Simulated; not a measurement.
System: AlGaN₂, space group P3m1 (No. 156).

Starting cell:
```yaml
crystal:
  lattice:
    - [3.14675, 0.00000, 0.00000]
    - [-1.57337, 2.72516, 0.00000]
    - [0.00000, 0.00000, 5.09628]
  atoms:
    - { symbol: Al, position: [0.00000, 0.00000, 0.99954] }
    - { symbol: Ga, position: [0.66667, 0.33333, 0.49722] }
    - { symbol: N, position: [0.66667, 0.33333, 0.11254] }
    - { symbol: N, position: [0.00000, 0.00000, 0.62709] }
```

How it was computed, with an electronic-structure code: perturbation theory at the zone centre of a relaxed insulator, optical modes (intensities summed over a level), dielectric tensors and Born charges, a negative frequency is imaginary, spin-unpolarised plane waves. Level: PBEsol.

```tsv
setting	value
periodic directions	3
potentials	PAW
wave cutoff	420 eV
k mesh	9×9×4
```

What does the calculation give for the infrared spectrum of the zone-centre phonons?

The strongest infrared line is at 636.6 cm⁻¹, followed by 589.1 (91 % of it), 562.8 (81 % of it) and 414.5 (8 % of it).

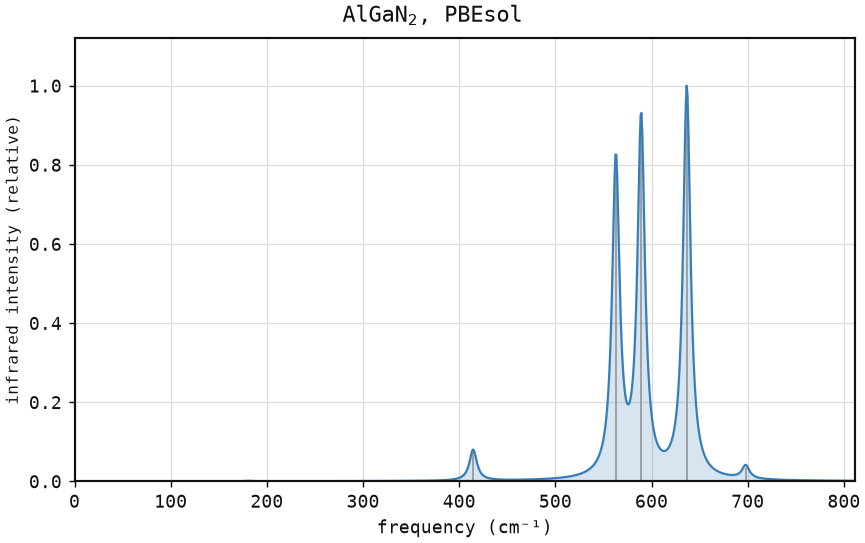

Lines are broadened by Lorentzians of 9.3 cm⁻¹ full width; the spectrum is scaled to its strongest line. These are zero-field (TO) frequencies; inactive modes don't show.

Caveats: response not fully shown to be converged on the k mesh.

Timing: the PBEsol phonon run behind this took 79 s of wall time on 2 threads of Arm Neoverse V2, with a peak memory of 0.8 GiB. Launch command: `dft run input.yaml --threads 2 --pin off --max-ram 2211MiB --backend cpu --events-out ev --progress --plain --runs-dir out`. The host was shared with other jobs. The program was a development build.
